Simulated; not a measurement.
Run report: PtTe2, geometry relaxation (part 1 of 2)

The run: geometry relaxation of PtTe2 (P-3m1, 3 atoms in the cell). Method and program: DFT PBE, scalar-relativistic, plane waves, PAW, no spin polarisation.

The structure derives from an entry of the Crystallography Open Database. Figures and captions count atoms from 1; the log counts them from 0 in places.

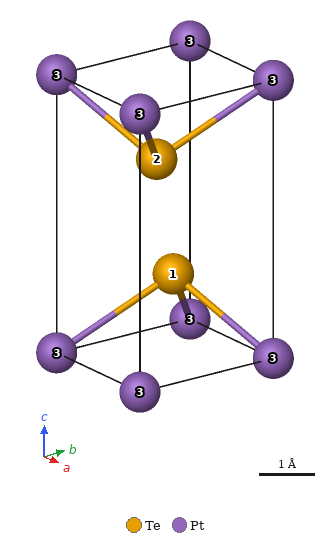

The structure as given in the input (ball-and-stick view of the cell of the calculation, seen slightly off an axis; atoms are numbered from 1 in the order of the input). An atom can appear more than once, as a periodic image. Near neighbours in the periodic cell (some may lie outside the picture): Te has 3 Pt at 2.66 Å; Pt has 6 Te at 2.66 Å.

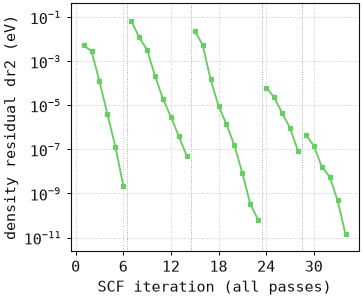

Convergence of the self-consistent field: density residual dr2 against the SCF iteration. The dotted lines part the SCF passes of the relaxation: geometry steps, rejected trials and re-solves on a re-selected basis. The 5 passes take 5 to 9 iterations each, 34 in all.

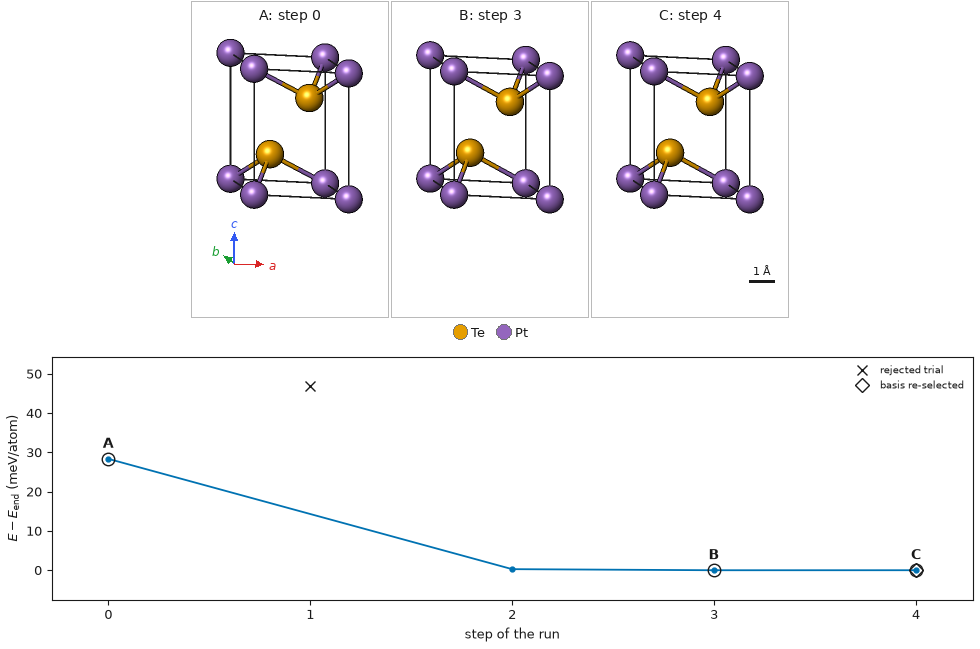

Frames of the relaxation (ball-and-stick view of the cell of the calculation, seen slightly off an axis) above the curves, on which the letters mark them (the first geometry is step 0 here and step 1 in the log).

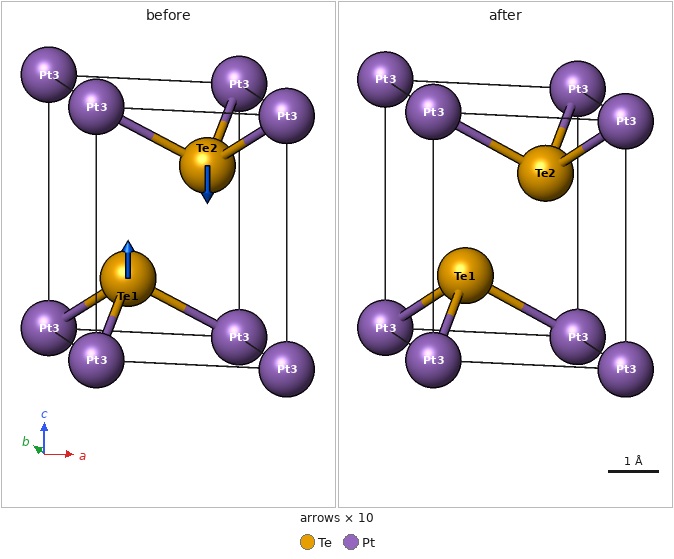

Before (left) and after (right) the relaxation, at one scale (ball-and-stick view of the cell of the calculation, seen slightly off an axis). The blue arrows give the displacements (without the part carried along by the change of the cell), magnified 10 times. After 3 geometry steps the energy has fallen by 28.4 meV per atom. Largest force component: 0.93 eV/Å at the start, 0.005 eV/Å at the end. Pressure: 7.83 GPa at the start and 3.35 GPa at the end. The line search rejected the trial step at point 1 (counted from 0) and went back. The largest moves relative to the cell, 0.080 Å, are those of Te1 and Te2. Pt stays in place. The drawn cell changes at constant volume: a = b 4.018 → 4.060 Å (+1.0 %), c 5.212 → 5.105 Å (−2.0 %). Among the contacts that change: Te1–Pt3 2.661 → 2.708 Å. The space group stays P-3m1 (No. 164). A last SCF at the same geometry on a re-selected plane-wave basis shifts the energy by +0.0 meV per atom. (Atoms are counted from 1 in the order of the input.)

The input that produced these results follows, with the program's output.

## Input
```yaml
crystal:
  lattice:
    - [4.0179994523, 0.0, 0.0]
    - [-2.0089997261, 3.479689598, 0.0]
    - [0.0, 0.0, 5.2119993301]
  atoms:
    - { symbol: Te, position: [0.3333333333, 0.6666666667, 0.25] }
    - { symbol: Te, position: [0.6666666667, 0.3333333333, 0.75] }
    - { symbol: Pt, position: [0.0, 0.0, 0.0] }
basis:
  ecutwfc: 420
  ecutrho_ratio: 4
kpoints:
  mp_grid: { grid: [8, 8, 6] }
hamiltonian:
  xc: pbe
scf:
  occupations: { method: gaussian, width: 0.05 }
output:
  forces: true
  stress: true
  eigenvalues: true
relax:
  f_tol: 0.015
  max_steps: 40
  cell: { stress_tol: 0.15, fix: [volume] }
```

Launch command:
```bash
dft run input.yaml --threads 4 --pin off --max-ram 8192MiB --backend cpu --events-out ev --progress --plain --runs-dir out
```

## What the program printed
```
Engine: dft, aarch64-unknown-linux-gnu
Pseudopotentials: kind: paw
Pseudopotential: Te, paw, valence charge 16, recommended cutoff 420 eV (normal), Te.paw
Pseudopotential: Pt, paw, valence charge 18, recommended cutoff 420 eV (normal), Pt.paw
Functional definition: PBE
  parameter kappa = 0.804
  parameter beta = 0.06672455060314922
  exchange = pbe_x(kappa = kappa, mu = beta*pi^2/3)
  correlation = pbe_c(beta = beta)
Crystal: 3 atoms, lattice volume = 72.871 Å³
Basis set: ecut = 420 eV, 1409 PW (Γ), exchange–correlation on 54×54×72 points (8 copies of the dense FFT grid, shifted against one another)
Bands: 30, of which v1, the nominal top of the filled ones, is band 25 counted from 1 (24 counted from 0)
Symmetry: 12 space group operations
Space group: P-3m1 (ITA 164), of the structure as read, at distance tolerance 4.2e-5 Å
k-points: 50 of 384
Non-local potential: Te, projectors of the file, l = 0: 2, l = 1: 2, l = 2: 2, l = 3: 2
Non-local potential: Pt, projectors of the file, l = 0: 3, l = 1: 2, l = 2: 2, l = 3: 1
PAW form: soft (Blöchl's): semilocal exchange-correlation on the pseudo side does not see the compensation charge
PAW one-centre angular grid: Te, 590 points (default); XC on 64 Gauss nodes
PAW one-centre angular grid: Pt, 590 points (default); XC on 64 Gauss nodes
Initial density: superposition of atomic densities (neutral atoms: chi_scale 0, normalization atom), corrected by the library's trained network
Initial wavefunctions: pseudopotential atomic-orbital guess
Functional: x = pbe(κ = 0.804, μ = 0.2195149727645171), c = pbe(β = 0.06672455060314922)
SCF iter   1: F=—  HF=-26483.974590 eV  |F-HF|=—  |Δ(HF+E_count)|=         —  Δρ=2.63e-3  dr2=5.25e-3  ethr=1.77e-3  ⟨swp⟩=6.4  Hψ=6555  notcnv=0
preconditioner: auto → LDOS  [metal: Δε(μ)=0.044 eV  Ē_g=9.150 eV  σ=0.050 eV  W_gap=0.44  n_scr=22 (ndim 8)  ℏωp=20.4 eV  f_vac=0.016  D(μ)=1.83/eV (n_scr^D=8)  β→1.0]
SCF iter   2: F=—  HF=-26483.975209 eV  |F-HF|=—  |Δ(HF+E_count)|=   6.19e-4  Δρ=1.55e-3  dr2=2.86e-3  ethr=1.05e-5  ⟨swp⟩=2.0  Hψ=3305  notcnv=0  defer=41
SCF iter   3: F=—  HF=-26483.974353 eV  |F-HF|=—  |Δ(HF+E_count)|=   8.55e-4  Δρ=3.95e-4  dr2=1.24e-4  ethr=5.71e-6  ⟨swp⟩=2.0  Hψ=2579  notcnv=0  defer=41
SCF iter   4: F=—  HF=-26483.974345 eV  |F-HF|=—  |Δ(HF+E_count)|=   8.20e-6  Δρ=7.22e-5  dr2=4.00e-6  ethr=2.47e-7  ⟨swp⟩=2.0  Hψ=2508  notcnv=0  defer=41
SCF iter   5: F=—  HF=-26483.974325 eV  |F-HF|=—  |Δ(HF+E_count)|=   2.01e-5  Δρ=1.35e-5  dr2=1.35e-7  ethr=8.01e-9  ⟨swp⟩=2.0  Hψ=1978  notcnv=0  defer=41
SCF iter   6: F=-26483.974325 eV  HF=-26483.974325 eV  |F-HF|=4.73e-11  |Δ(HF+E_count)|=   6.28e-8  Δρ=1.85e-6  dr2=2.29e-9  ethr=2.00e-10  ⟨swp⟩=8.8  Hψ=6375  notcnv=0
SCF 1 converged in 6 iterations: F = -26483.974325 eV  dr2 = 2.29e-9
  greatest PAW one-centre occupation: 1.000 electrons in one spin orbital (limit 2), on the Pt atom at site 2 (counted from 0), in its partial waves of l = 0
relax step   1: F+E_penalty+E_count = -26483.97432503 eV  Δ(F+E_penalty+E_count) = +0.000e0 eV  max|allowed force component| = 9.345e-1 eV/Å  Δτ_max = 0.0000 Å  P = +7.826 GPa  Ω = 72.871 Å³  fix = [volume]  reactions: volume +7.826 GPa  (6 SCF iters, dr2 threshold 1.00e-7 eV, accepted)
Initial density: handed on by an earlier stage of this run
Initial wavefunctions: those handed on with the density
iter 1 solved again at ethr=1.34e-4 eV; its pass at ethr=3.10e-3 eV (dr2=6.69e-2 eV) is discarded
SCF iter   1: F=—  HF=-26483.925282 eV  |F-HF|=—  |Δ(HF+E_count)|=         —  Δρ=1.07e-2  dr2=7.03e-2  ethr=1.34e-4  ⟨swp⟩=1.6  Hψ=8050  notcnv=0
preconditioner: auto → Kerker (q_TF=auto, 2.562 Å⁻¹)  [metal: Δε(μ)=0.027 eV  Ē_g=8.753 eV  σ=0.050 eV  W_gap=0.30  n_scr=22 (ndim 8)  ℏωp=20.4 eV  f_vac=0.006  D(μ)=1.48/eV (n_scr^D=8)]
SCF iter   2: F=—  HF=-26483.918329 eV  |F-HF|=—  |Δ(HF+E_count)|=   6.95e-3  Δρ=5.42e-3  dr2=1.21e-2  ethr=1.34e-4  ⟨swp⟩=2.1  Hψ=1954  notcnv=0
SCF iter   3: F=—  HF=-26483.918579 eV  |F-HF|=—  |Δ(HF+E_count)|=   2.50e-4  Δρ=2.40e-3  dr2=3.29e-3  ethr=2.42e-5  ⟨swp⟩=1.0  Hψ=1502  notcnv=0
SCF iter   4: F=—  HF=-26483.918601 eV  |F-HF|=—  |Δ(HF+E_count)|=   2.20e-5  Δρ=4.70e-4  dr2=2.14e-4  ethr=6.58e-6  ⟨swp⟩=2.1  Hψ=1936  notcnv=0
SCF iter   5: F=—  HF=-26483.918654 eV  |F-HF|=—  |Δ(HF+E_count)|=   5.29e-5  Δρ=1.39e-4  dr2=1.94e-5  ethr=4.28e-7  ⟨swp⟩=2.1  Hψ=2091  notcnv=0
SCF iter   6: F=—  HF=-26483.918663 eV  |F-HF|=—  |Δ(HF+E_count)|=   9.24e-6  Δρ=5.15e-5  dr2=3.03e-6  ethr=3.87e-8  ⟨swp⟩=2.0  Hψ=2049  notcnv=0
SCF iter   7: F=—  HF=-26483.918663 eV  |F-HF|=—  |Δ(HF+E_count)|=   3.30e-7  Δρ=1.57e-5  dr2=3.91e-7  ethr=6.06e-9  ⟨swp⟩=2.0  Hψ=2526  notcnv=0
SCF iter   8: F=-26483.918663 eV  HF=-26483.918663 eV  |F-HF|=4.41e-9  |Δ(HF+E_count)|=   2.48e-8  Δρ=6.31e-6  dr2=5.02e-8  ethr=6.00e-10  ⟨swp⟩=5.7  Hψ=5855  notcnv=0
SCF 2 converged in 8 iterations: F = -26483.918663 eV  dr2 = 5.02e-8
relax step   2: F+E_penalty+E_count = -26483.91866319 eV  Δ(F+E_penalty+E_count) = +5.566e-2 eV  max|allowed force component| = 1.161e0 eV/Å  Δτ_max = 0.1949 Å  P = +0.311 GPa  Ω = 72.871 Å³  energy of the carried Pulay correction = +6.506e-18 eV  fix = [volume]  (8 SCF iters, dr2 threshold 3.00e-7 eV, rejected (line search))
iter 1 solved again at ethr=4.78e-5 eV; its pass at ethr=3.10e-3 eV (dr2=2.39e-2 eV) is discarded
SCF iter   1: F=—  HF=-26484.061538 eV  |F-HF|=—  |Δ(HF+E_count)|=         —  Δρ=6.31e-3  dr2=2.38e-2  ethr=4.78e-5  ⟨swp⟩=1.7  Hψ=7992  notcnv=0
preconditioner: auto → Resta (q_TF=auto, 2.562 Å⁻¹)  ε∞=6.2  [insulator: Δε(μ)=0.109 eV  Ē_g=8.934 eV  σ=0.050 eV  W_gap=0.52  n_scr=22 (ndim 8)  ℏωp=20.4 eV  f_vac=0.009  D(μ)=1.31/eV (n_scr^D=8)  ε∞_Penn≈6.2]
SCF iter   2: F=—  HF=-26484.058938 eV  |F-HF|=—  |Δ(HF+E_count)|=   2.60e-3  Δρ=3.24e-3  dr2=5.61e-3  ethr=4.76e-5  ⟨swp⟩=1.0  Hψ=1503  notcnv=0
SCF iter   3: F=—  HF=-26484.058537 eV  |F-HF|=—  |Δ(HF+E_count)|=   4.01e-4  Δρ=4.73e-4  dr2=1.49e-4  ethr=1.12e-5  ⟨swp⟩=2.1  Hψ=1835  notcnv=0
SCF iter   4: F=—  HF=-26484.058556 eV  |F-HF|=—  |Δ(HF+E_count)|=   1.89e-5  Δρ=1.03e-4  dr2=9.55e-6  ethr=2.97e-7  ⟨swp⟩=2.0  Hψ=2044  notcnv=0
SCF iter   5: F=—  HF=-26484.058581 eV  |F-HF|=—  |Δ(HF+E_count)|=   2.56e-5  Δρ=3.69e-5  dr2=1.36e-6  ethr=1.91e-8  ⟨swp⟩=2.0  Hψ=2544  notcnv=0
SCF iter   6: F=—  HF=-26484.058580 eV  |F-HF|=—  |Δ(HF+E_count)|=   1.34e-6  Δρ=1.20e-5  dr2=1.52e-7  ethr=2.72e-9  ⟨swp⟩=2.0  Hψ=2545  notcnv=0
SCF iter   7: F=—  HF=-26484.058580 eV  |F-HF|=—  |Δ(HF+E_count)|=   1.16e-7  Δρ=2.72e-6  dr2=8.57e-9  ethr=3.04e-10  ⟨swp⟩=2.0  Hψ=2047  notcnv=0
SCF iter   8: F=—  HF=-26484.058580 eV  |F-HF|=—  |Δ(HF+E_count)|=   3.05e-9  Δρ=6.81e-7  dr2=3.38e-10  ethr=1.71e-11  ⟨swp⟩=2.0  Hψ=2045  notcnv=0
SCF iter   9: F=-26484.058580 eV  HF=-26484.058580 eV  |F-HF|=7.28e-12  |Δ(HF+E_count)|=  2.58e-10  Δρ=2.51e-7  dr2=6.09e-11  ethr=1.00e-12  ⟨swp⟩=5.1  Hψ=5058  notcnv=0
SCF 3 converged in 9 iterations: F = -26484.058580 eV  dr2 = 6.09e-11
relax step   3: F+E_penalty+E_count = -26484.05858025 eV  Δ(F+E_penalty+E_count) = -8.426e-2 eV  max|allowed force component| = 8.661e-2 eV/Å  Δτ_max = 0.0888 Å  P = +3.172 GPa  Ω = 72.871 Å³  energy of the carried Pulay correction = -9.759e-18 eV  fix = [volume]  reactions: volume +3.172 GPa  (9 SCF iters, accepted)
iter 1 solved again at ethr=1.05e-7 eV; its pass at ethr=3.10e-3 eV (dr2=5.27e-5 eV) is discarded
```

Time and hardware: the PBE fixed-volume relaxation behind this (3 atoms in its input) needed 8.5 s on 4 threads of Arm Neoverse V1, with a peak memory of 0.45 GiB. The host was shared with other jobs. The program was a development build.
